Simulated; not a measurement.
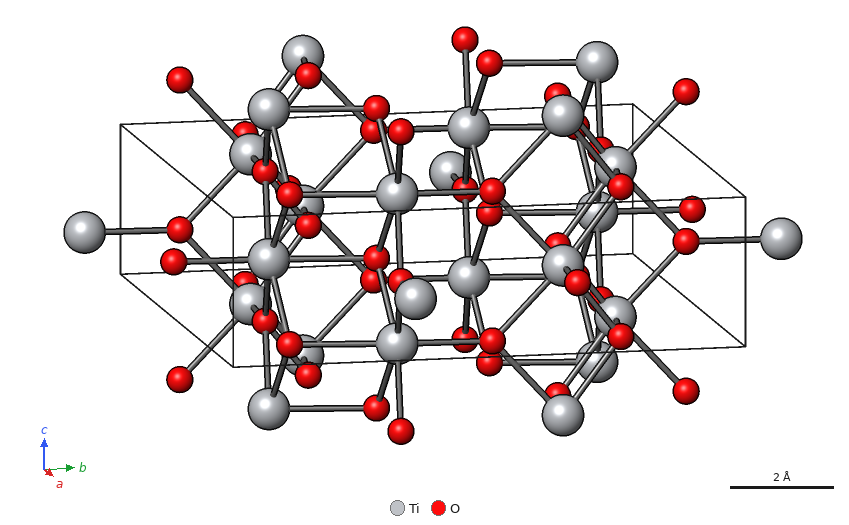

Ball-and-stick model, viewed slightly off an axis. The wireframe shows the conventional unit cell. Bonded atoms from the next cells complete the picture.

TiO₂, space group I4/m (No. 87), a = 10.194 Å, b = 10.194 Å, c = 2.960 Å, α = 90.00°, β = 90.00°, γ = 90.00°. Origin of the cell: a structure listed in the Materials Project. Earlier steps of the study, as a rule a relaxation of our own, may have changed the cell and positions, so they can lie some per cent off the listed ones. The program was used for an electronic-structure calculation on it.

This one geometry was computed with an electronic-structure code (DFT, plane waves, PAW) at four levels of theory: HSE06, r2SCAN, PBE and PBE0. It was relaxed beforehand with r2SCAN.

Q: Which level gives the highest pressure at this volume, and what does that say about its equilibrium volume?

A: Highest: PBE (4.0 GPa), which points to the largest equilibrium volume. Lowest, with the smallest volume: HSE06 (-2.3 GPa) and PBE0 (-2.4 GPa). Levels within 0.5 GPa of each other can't be told apart.

Q: How does the band gap change with the level of theory?

A: PBE: a gap of 2.67 eV, indirect; r2SCAN: a gap of 3.04 eV, indirect; HSE06: a gap of 4.21 eV, indirect; PBE0: a gap of 4.97 eV, indirect.

Q: Collect the results in a table.

A:
| level | cutoff (eV) | k-mesh of the run's cell | gap (eV) | pressure (GPa) |
| --- | --- | --- | --- | --- |
| HSE06 | 420 | 6×6×6 | 4.21 | -2.3 |
| r2SCAN | 500 | 10×10×10 | 3.04 | 0.0 |
| PBE | 420 | 10×10×10 | 2.67 | 4.0 |
| PBE0 | 420 | 6×6×6 | 4.97 | -2.4 |

Gaps are taken on the k-mesh, the band path or extra points of each run.

Wall-clock times with 12 atoms in the input: r2SCAN single point, 24 s; PBE band structure, 25 s; HSE06 single point, 5.2 min; PBE0 single point, 6.5 min. They ran on one NVIDIA H100 GPU, with 2 threads of AMD EPYC 7R13 (Zen 3). This isn't a like-for-like benchmark. The hosts were shared, and the program was a development build.
